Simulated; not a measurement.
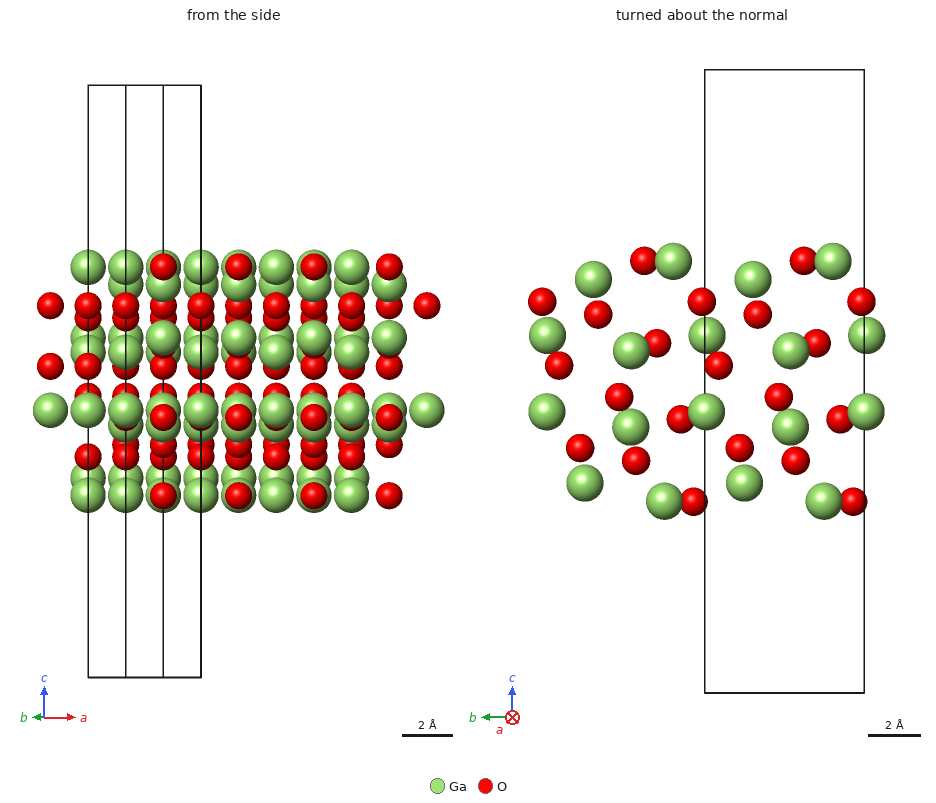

A spheres-only picture of a periodic slab, seen from the side and turned about the normal. The surface normal points up in side views; the box is the simulation cell. 4×2 cells are drawn in the plane, with atoms at the edges repeated.

The cell holds 8 Ga, 10 O. The slab was cut from bulk Ga2O3 (C2/m).

> Which elements lie outermost on each side?

The top face ends in Ga and O, the bottom face in Ga and O. The two faces are alike.

> What height do the atoms span?

About 9 Å from the lowest to the highest atom, with about 15 Å of vacuum to the next image.

> On which plane does the slab lie?

(0 0 1).

The cell started as a structure based on an entry of the Crystallography Open Database, from which, or from its relaxed cell, a slab was cut. The atoms were relaxed in a fixed cell with DFT PBEsol, scalar-relativistic, plane waves, PAW.

Cost: the PBEsol relaxation behind this (18 atoms in its input) needed 24 min of wall time on 2 threads of Arm Neoverse V2, with a peak memory of 1.4 GiB. The host was shared, and the program was a development build.
